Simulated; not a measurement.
# Geometry relaxation of Ta$_{4}$N (part 2 of 2)

Continued. System: Ta$_{4}$N (slab, 5 atoms in the cell). Method: DFT PBEsol, scalar-relativistic, plane waves, PAW, PAW set soft_1, no spin polarisation; cutoff 420 eV, 9×7×1 k-mesh, Gaussian smearing of 0.1 eV. The structure derives from an entry of the Crystallography Open Database. The input holds or restrains some coordinates.

Geometry of the input (Å; fractional positions):
```
2.9525  0.0000  0.0000
0.0000  4.1754  0.0000
0.0000  0.0000  19.7503
Ta 0.5000  0.5000  0.2025
Ta 0.0000  0.0000  0.2773
Ta 0.5000  0.5000  0.3560
Ta 0.0000  0.0000  0.4177
N  0.3333  0.1000  0.5018
```

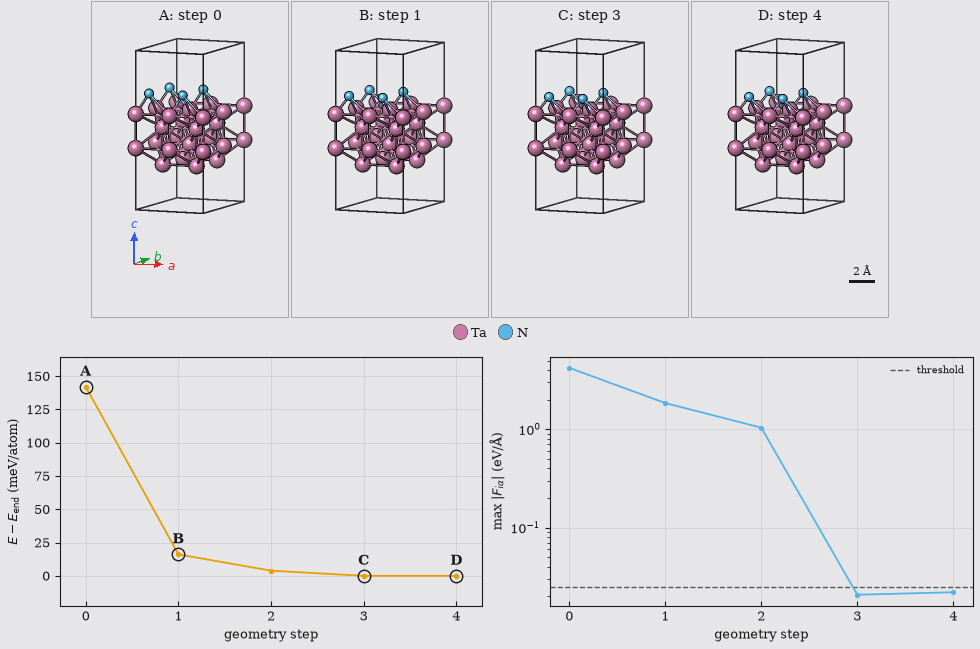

Fig. 1: Frames of the restrained relaxation (ball-and-stick view of the 2 × 2 repeat of the cell, with the vacuum cut short, seen slightly off an axis) above the curves, on which the letters mark them (the first geometry is step 0 here and step 1 in the log).

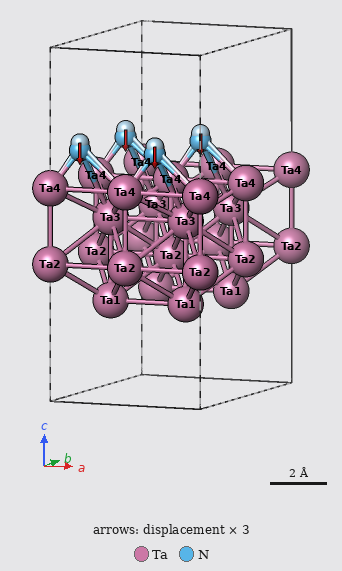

Fig. 2: Start (faint) and end (solid) with the displacements as red arrows, magnified 3 times (ball-and-stick view of the 2 × 2 repeat of the cell, with the vacuum cut short, seen slightly off an axis). N5 moves most: 0.28 Å. Ta stays in place. The lattice vectors keep their values. Among the contacts that change: Ta3–N5 3.365 → 3.131 Å, Ta4–N5 1.974 → 1.748 Å. Among the angles that change: Ta4–N5–Ta4 78.9° → 88.0°, Ta3–N5–Ta4 57.2° → 63.8°, Ta3–N5–Ta4 54.9° → 59.6°. After 4 geometry steps the energy has fallen by 142 meV per atom. The largest force component left free by the constraints goes from 4.2 to 0.022 eV/Å. (Atoms are counted from 1 in the order of the input.)

```
WARN: The output density's exchange-correlation potential varies sharply where the density is thin. Do not read a vacuum level from v_tot or v_xc, or from such a field of the output density. On a cell that repeats whose density bears no net charge and no dipole along the vacuum's axis use v_es (v_loc + v_h of the components); under efield.dipole_correction with no amplitude use v_es + v_field, which holds any external_charges[].barrier, or the levels of the report's work_function block, which leave it out; under a non-zero efield.amplitude the vacuum is tilted and has no level; on a cell that repeats and bears such a dipole with no correction it is tilted too, and efield.dipole_correction with no amplitude gives each side of its ramp a level where efield: is served; in a cell that repeats whose density bears a net charge (total_charge, or a fill off its count) it is curved and has none; of a slab under crystal.periodic whose density bears no net charge use v_es, which has a level on each side, short of where the two are joined; of another it falls or rises all the way out and has none; of a slab beside external_charges read slab_vacuum_level instead, which it has where they leave it neutral. The grid or the basis barely resolves most such structure, and the values can differ between equally converged runs; as a rule a tighter scf.convergence.dr2_threshold does not remove it. Where the density itself ripples (under the LDA too) a higher basis.ecutwfc lessens it. The files hold the spikes' plane waves up to the density's cutoff. Files: v_tot_of_output_density and the like, and their columns of v_z.tsv (output.write_potential); v_xc_of_output_density and the like, and their columns of v_comp_z.tsv (output.write_potential_components). Measured: with its Gaussian average of σ = 0.25 Å subtracted twice, the exchange-correlation potential is over 0.1 eV at 47 of the grid points where the equally averaged density (valence and model cores) is under 1e-3 e/Å³, and 0.197 eV at the most among them, at an averaged density of 9.7e-4 e/Å³. The input density's (outcome.potential() and, of a run that writes arrays, v_tot and v_xc) is over 0.1 eV, so measured, at 124 points of its own thin density, 0.196 eV at the most. See output.write_potential in the manual, Limitations
SCF converged after 4 iterations
Free energy (F): -39602.431123 eV
Harris-Foulkes:  -39602.431123 eV  (|F-HF|=1.90e-8)
Internal energy: -39602.402085 eV  (E = F + TS)
E sigma→0 (E₀):  -39602.416604 eV
Entropy (-TS):   -0.029038 eV (-5.808 meV/atom)
Fermi energy:    2.115090 eV
Dipole field:    D = -0.166161 V/Å  (p = -0.223575 e·Å, saw-weighted, corrected)
Work function:   Φ+ = 7.1099 eV   Φ− = 3.8281 eV
Levels:          The Fermi level and band energies are counted from a zero that moves with the ramp; work functions are not
--- Per-component energies (eV) ---
  E_band       = -1315.829855
  E_kinetic    = 1692.543876
  E_local      = -38429.295809  (includes V_loc(G=0)·N_el)
  E_nonlocal   = 3.009075
  E_hartree    = 18430.512590
  E_xc         = -1327.503964
  E_vxc        = -999.908183  (∫ρ·V_xc dr)
  E_paw        = -32847.432442  (= ΣΔE_a)
  E_vpaw       = -438.859260  (= ΣTr[D̂ρ^β])
  E_aug_tail   = 0.001187  (compensation charges beyond the density's cutoff)
  E_efield     = 0.018575  (sawtooth field / dipole correction)
  E_vefield    = -4.353798  (∫n·V_field dr)
  E_ewald      = 12874.861877
  E_core_change = 0.882950  (= ΣΔE_core)
  E_smearing   = -0.029038  (= −TS)
  E_closure    = -0.000000  (closes the sum)
  Σ components = -39602.431123   (vs F -39602.431123, Δ=0.00e0)
--- Forces (eV/Å), atoms counted from 1 ---
  atom   1  Ta    -0.10311799     0.01044808     1.76478072
  atom   2  Ta     0.35104768     0.00841464    -1.80432916
  atom   3  Ta    -0.16385401     0.11431326    -1.95306842
  atom   4  Ta    -3.50609990    -0.63543965     2.01458645
  atom   5  N      3.42202259     0.50218715    -0.02195189
  max |Σ_I F_I| component: 7.65e-5 eV/Å
--- Band table (eV; the first three rows and the last of 32) ---
  k-point 0: bands = ["-65.9054", "-65.4502", "-65.3414", "-64.9256", "-32.5144", "-32.5087", "-32.2386", "-32.1612", "-31.9757", "-31.9599", "-31.7833", "-31.6801", "-31.5758", "-31.4850", "-31.2810", "-31.1948", "-10.7321", "-4.9782", "-2.7242", "-2.0432", "-1.4567", "-0.8410", "-0.3629", "0.0438", "0.9517", "1.3898", "1.5805", "1.9909", "2.0836", "2.7472", "2.8538", "3.0593", "4.1569", "4.4088", "4.4820"]
  k-point 1: bands = ["-65.9049", "-65.4489", "-65.3416", "-64.9271", "-32.5567", "-32.4667", "-32.3275", "-32.0461", "-32.0010", "-31.9671", "-31.7710", "-31.6649", "-31.5677", "-31.4867", "-31.2997", "-31.2118", "-10.7160", "-4.7462", "-2.6789", "-2.0039", "-1.5170", "-0.8904", "-0.4066", "0.1374", "0.9483", "1.3945", "1.5891", "2.0378", "2.4957", "2.6510", "2.9099", "3.0634", "3.6171", "4.3085", "4.4858"]
  k-point 2: bands = ["-65.9039", "-65.4461", "-65.3422", "-64.9304", "-32.5920", "-32.4844", "-32.3378", "-32.0735", "-31.9560", "-31.9222", "-31.7395", "-31.6340", "-31.5600", "-31.4926", "-31.3417", "-31.2520", "-10.6806", "-4.0940", "-2.5766", "-2.0284", "-1.6939", "-1.0010", "-0.3460", "0.3431", "1.0265", "1.3502", "1.7647", "2.0295", "2.5579", "2.9758", "3.0773", "3.1760", "3.3039", "3.8787", "4.1270"]
  k-point 31: bands = ["-65.8712", "-65.4110", "-65.3096", "-64.8976", "-32.5622", "-32.5256", "-32.3746", "-32.3096", "-32.2105", "-32.1009", "-31.9312", "-31.8482", "-31.7871", "-31.6824", "-31.4721", "-31.4185", "-10.2764", "-2.2347", "-1.7420", "-1.5476", "-1.1577", "-0.7703", "-0.5188", "0.2309", "0.3283", "0.6842", "0.8348", "1.8269", "2.1325", "2.5264", "3.3499", "3.5928", "4.2790", "4.9130", "5.0649"]
--- Relaxed structure (5 steps of the walk, 5 accepted, 0 SCFs on fresh bases) ---
  F+E_penalty+E_count = -39602.43112286 eV   max|allowed force component| = 2.195e-2 eV/Å
  atoms:
    - { symbol: Ta, position: [0.5, 0.5, 0.20252847729999998] }
    - { symbol: Ta, position: [0.0, 0.0, 0.2772728869] }
    - { symbol: Ta, position: [0.5, 0.5, 0.356012854] }
    - { symbol: Ta, position: [0.0, 0.0, 0.4177306278] }
    - { symbol: N, position: [0.3333333333, 0.09999999999999999, 0.48774251077993946] }
```

Trajectory as extended XYZ (Å, eV, eV/Å), 5 frames, from step=1 to step=5
```
5
Lattice="2.9525 0.0000 0.0000 0.0000 4.1754 0.0000 0.0000 0.0000 19.7503" Properties=species:S:1:pos:R:3:forces:R:3 step=1 energy=-39601.72102
Ta    1.4762    2.0877    4.0000   -0.0618   0.0367   1.7387
Ta    0.0000    0.0000    5.4762    0.2634  -0.0712  -1.7326
Ta    1.4762    2.0877    7.0314   -0.1925   0.0611  -1.5292
Ta    0.0000    0.0000    8.2503   -0.1666   0.6736   5.7336
N     0.9841    0.4175    9.9103    0.1573  -0.7004  -4.2117
5
Lattice="2.9525 0.0000 0.0000 0.0000 4.1754 0.0000 0.0000 0.0000 19.7503" Properties=species:S:1:pos:R:3:forces:R:3 step=2 energy=-39602.35045
Ta    1.4762    2.0877    4.0000   -0.0932   0.0173   1.7478
Ta    0.0000    0.0000    5.4762    0.3253  -0.0098  -1.7544
Ta    1.4762    2.0877    7.0314   -0.1665   0.1033  -1.8511
Ta    0.0000    0.0000    8.2503   -2.1087  -0.0521   3.7034
N     0.9841    0.4175    9.7153    2.0431  -0.0587  -1.8463
5
Lattice="2.9525 0.0000 0.0000 0.0000 4.1754 0.0000 0.0000 0.0000 19.7503" Properties=species:S:1:pos:R:3:forces:R:3 step=3 energy=-39602.41186
Ta    1.4762    2.0877    4.0000   -0.1066   0.0081   1.7737
Ta    0.0000    0.0000    5.4762    0.3627   0.0151  -1.8345
Ta    1.4762    2.0877    7.0314   -0.1643   0.1163  -1.9932
Ta    0.0000    0.0000    8.2503   -4.3297  -0.9906   1.0165
N     0.9841    0.4175    9.5944    4.2383   0.8522   1.0376
5
Lattice="2.9525 0.0000 0.0000 0.0000 4.1754 0.0000 0.0000 0.0000 19.7503" Properties=species:S:1:pos:R:3:forces:R:3 step=4 energy=-39602.43112
Ta    1.4762    2.0877    4.0000   -0.1032   0.0102   1.7654
Ta    0.0000    0.0000    5.4762    0.3510   0.0091  -1.8048
Ta    1.4762    2.0877    7.0314   -0.1636   0.1126  -1.9539
Ta    0.0000    0.0000    8.2503   -3.5069  -0.6341   2.0139
N     0.9841    0.4175    9.6331    3.4224   0.5027  -0.0207
5
Lattice="2.9525 0.0000 0.0000 0.0000 4.1754 0.0000 0.0000 0.0000 19.7503" Properties=species:S:1:pos:R:3:forces:R:3 step=5 energy=-39602.43112
Ta    1.4762    2.0877    4.0000   -0.1031   0.0104   1.7648
Ta    0.0000    0.0000    5.4762    0.3510   0.0084  -1.8043
Ta    1.4762    2.0877    7.0314   -0.1639   0.1143  -1.9531
Ta    0.0000    0.0000    8.2503   -3.5061  -0.6354   2.0146
N     0.9841    0.4175    9.6331    3.4220   0.5022  -0.0220
```

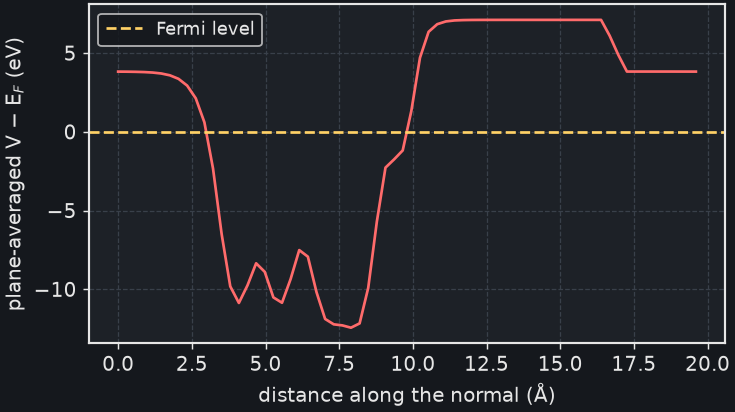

Fig. 3: Plane average of the electrostatic potential energy of an electron across the cell, from the Fermi level. The vacuum level lies 7.11 eV above the Fermi level on the upper side and 3.83 eV on the lower.

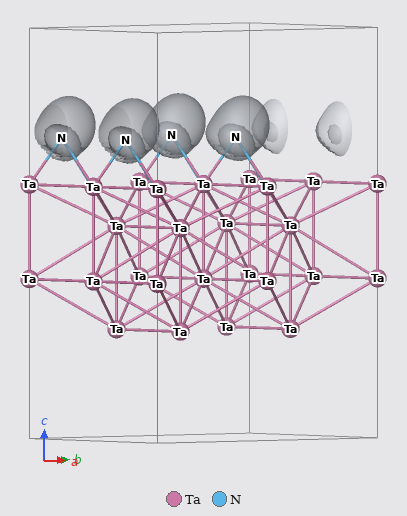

Fig. 4: Isosurface of the electron localisation function at 0.75 (grey), seen at an oblique angle. Only the valence region is drawn (cores and ρ < 0.01 e/Å³ removed). Sticks mark near contacts. Along the contacts the grid gives the following. Ta–N (1.75 Å): the ELF peaks at about 0.80 in the valence shell of N, 0.5 Å from its nucleus, and drops to about 0.45 between the two atoms. Ta–Ta (2.77 Å): the ELF is about 0.25 at the midpoint (no localised pair between them). The fields are those of the smooth PAW valence density.

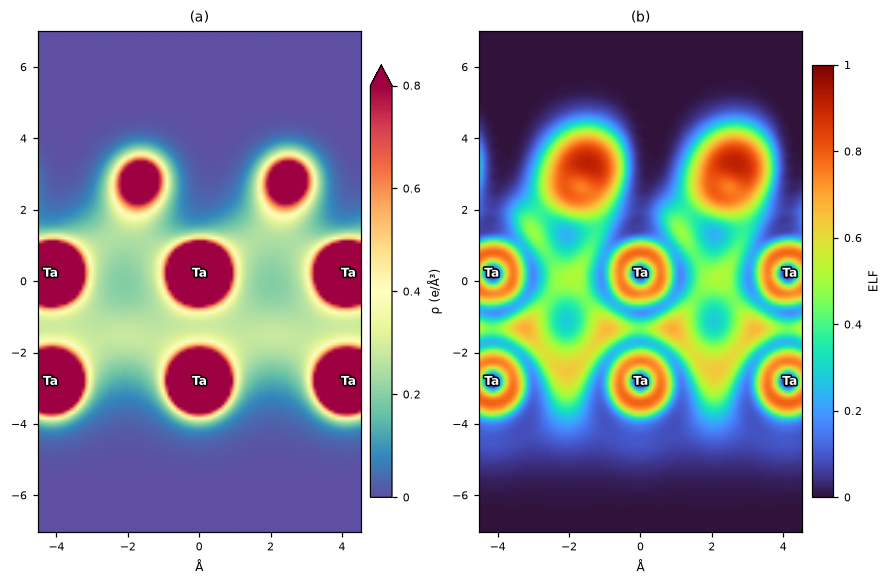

Fig. 5: (a) valence charge density (pseudo); (b) electron localisation function on the (100) plane of the calculation cell, a cut from vacuum to vacuum. Atoms in the plane: Ta. The density dies away to nearly zero in the vacuum. The strong features right at Ta lie inside the PAW spheres (semicore, d or f shells) and say nothing about bonding.

Key numbers

| quantity | value |
| --- | --- |
| outcome | converged under the restraints of the input |
| electrons treated | 57 |
| free energy | −39602.4311 eV |
| work function, top face | 7.11 eV |
| work function, bottom face | 3.83 eV |
| Fermi energy | 2.115 eV |
| gap on the k-point mesh | none (metallic) |
| final volume | 243.47 Å³ |
| work function (upper face) | 7.11 eV |
| largest force (length of the vector) at the end, held atoms and coordinates included | 4.093 eV/Å |
| hardware | 2 threads of Arm Neoverse V2, 24 GiB of memory available, shared host |
| wall time | 59 s (CPU time 1.9 min) |
| peak memory | 0.55 GiB |

Notes

The program warns: the PAW datasets were made with another functional; the exchange-correlation potential is rough where the density is thin. Spin–orbit coupling is left out, which matters for Ta. The cell holds an odd number of electrons but the run has no spin polarisation.
